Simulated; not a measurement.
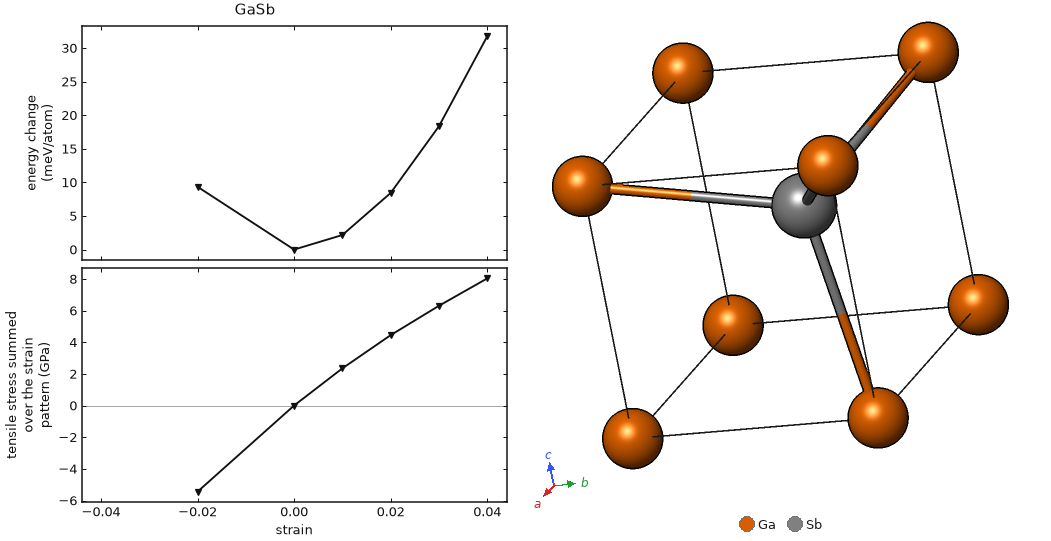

The plot gives the computed energy change and tensile stress summed over the strain pattern against strain for GaSb, space group F-43m (No. 216). The cell is drawn beside the plot.

Structure:
```
CELL_PARAMETERS angstrom
0.00000 3.06615 3.06615
3.06615 0.00000 3.06615
3.06615 3.06615 0.00000
ATOMIC_POSITIONS crystal
Ga 0.00000 0.00000 0.00000
Sb 0.75000 0.75000 0.75000
```

Method: homogeneous strain of a crystal along one Voigt pattern with engineering shear, fractional coordinates fixed, by plane-wave density functional theory with PAW datasets, free energies less that of the undisturbed cell; scalar-relativistic. Level: r2SCAN, no spin polarisation.

wave cutoff 500 eV; k mesh 10×10×10; occupations Gaussian; smearing width 0.05 eV; k shift (0, 0, 0) (mesh steps); start relaxed; strain pattern (1, 1, 0, 0, 0, 0) (xx yy zz yz xz xy with engineering shear).

The points at strain −0.04 and −0.03 are left out of the plot. What values does the calculation give there?

```json
{"strain": "-0.04", "energy change (meV/atom)": "39.43", "tensile stress summed over the strain pattern (GPa)": "-12.0"}
{"strain": "-0.03", "energy change (meV/atom)": "21.60", "tensile stress summed over the strain pattern (GPa)": "-8.6"}
```

Cost: 8 of the runs behind this (r2SCAN single point; inputs of 2 atoms) needed 7.4 to 16 s of wall time each (median 11 s), on one thread of Intel Xeon 6975P-C (Granite Rapids). Launch command: `dft run input.yaml --threads 1 --pin off --max-ram 2560MiB --backend cpu --events-out ev --progress --plain --runs-dir out`. The hosts were shared with other jobs. The program was a development build.
